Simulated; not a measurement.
Read the following structure.

```
V Ru
1.0
     2.92288    0.00000    0.00000
     0.00000    2.92288    0.00000
     0.00000    0.00000    2.92288
V Ru
1 1
Direct
  0.50000 0.50000 0.50000
  0.00000 0.00000 0.00000
```

Q: Characterise the structure given above.

A: The formula is VRu. The atoms follow space group Pm-3m (No. 221); the Bravais lattice is primitive cubic. Among the common structure types it is caesium chloride (CsCl, B2) type. The cell has 2 atoms, namely 1 V, 1 Ru. Each V atom is coordinated by eight Ru in a cubic arrangement at 2.53 Å. The Ru atoms are each bonded to eight V in a cubic arrangement at 2.53 Å. Some metal-metal contacts may not be counted. The bonds build a three-dimensional framework.

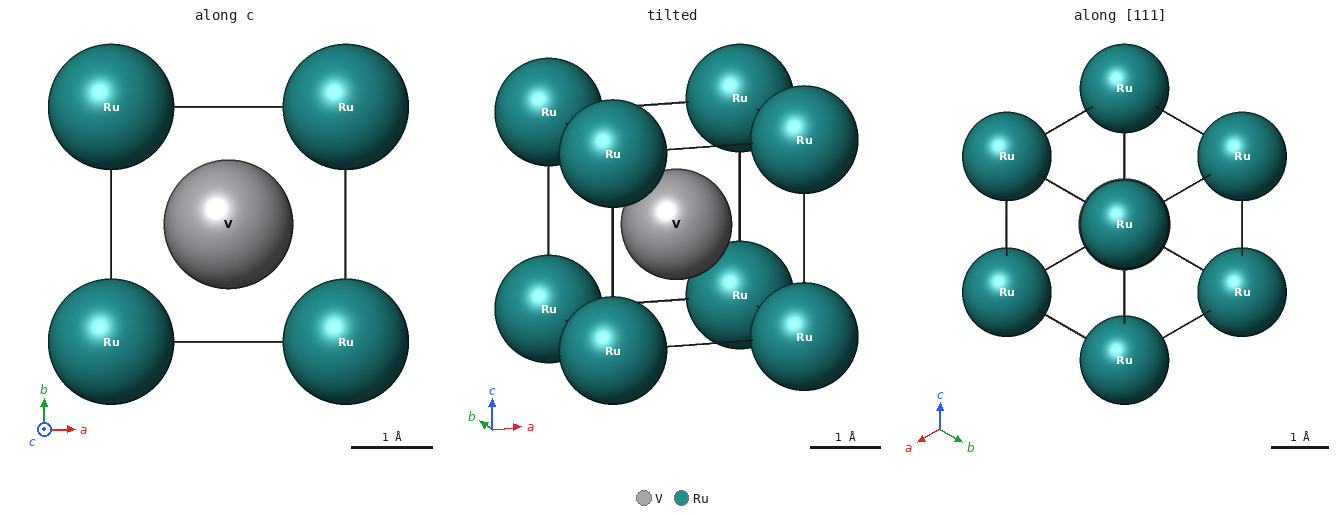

An orthographic spheres-only view of the structure, along the c axis, slightly off an axis and along [111]. The parallelepiped is the conventional unit cell. Colours: vanadium grey, ruthenium teal.

The structure comes from a structure as deposited in the Crystallography Open Database. It was relaxed with DFT PBE, scalar-relativistic, plane waves, PAW under a constraint or pressure on the cell, so some stress remains.

At this level of theory the cell isn't at rest (compressed, at 25 GPa), so its distances can differ from those at equilibrium, the more so the softer the solid.

The run behind this (2 atoms in its input) needed 71 s (wall time) on one thread (processor not recorded). Launch command: `dft run input.yaml --threads 1 --pin off --max-ram 1331MiB --backend cpu --events-out ev --progress --plain --runs-dir out`. The program was a development build.
